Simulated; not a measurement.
Consider Ti2Al6O (slab).

```xyz
9
Lattice="3.9333 0.0000 0.0000 0.0000 4.0077 0.0000 0.0000 0.0000 25.0747" Properties=species:S:1:pos:R:3 pbc="T T T"
Al    1.9666    0.0000    8.5001
Al    0.0000    2.0039    8.5001
Ti    0.0000    0.0000   10.3955
Al    1.9666    2.0039   10.6008
Al    0.0000    2.0039   12.5685
Ti    1.9666    0.0000   12.6469
Al    0.0000    0.0000   14.7073
Al    1.9666    2.0039   14.7231
O     1.9666    0.0000   15.1336
```

Relaxed with some atoms or directions held in place (force components of up to 0.4 eV/Å remain); computed without spin polarisation.

These are results of an electronic-structure code, DFT PBE, scalar-relativistic, plane waves, PAW, not measurements.

What will maps of the valence pseudo-density and electron localisation function show?

Al–O (2.01 Å): ρ at the midpoint is about 0.45 e/Å³; the ELF peaks at about 0.80 in the valence shell of O, 0.6 Å from its nucleus, and is about 0.60 at the midpoint.
Ti–O (2.49 Å): the density is about 0.21 e/Å³ at the midpoint; the ELF peaks at about 0.80 in the valence shell of O, 0.7 Å from its nucleus, and is about 0.10 at the midpoint (no localised pair shows between them).

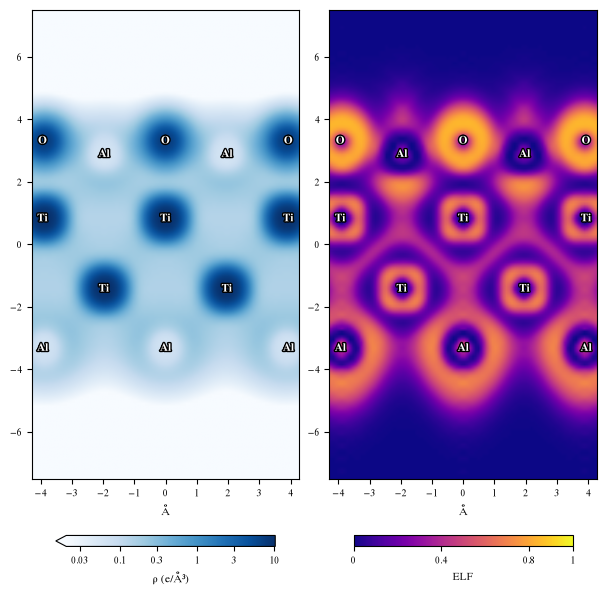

Computed valence pseudo-density and electron localisation function on the (010) plane of the calculation cell, a cut from vacuum to vacuum, in this order. 

Core electrons are frozen (PAW), and the valence fields are smoothed inside the atomic spheres.

Timing: the PBE relaxation behind this (9 atoms in its input) took 67 s of wall time on one thread of Intel Xeon 6975P-C (Granite Rapids), with a peak memory of 0.64 GiB. Command: `dft run input.yaml --threads 1 --pin off --max-ram 2560MiB --backend cpu --events-out ev --progress --plain --runs-dir out`. The host was shared, so the time is rough. The program was a development build.
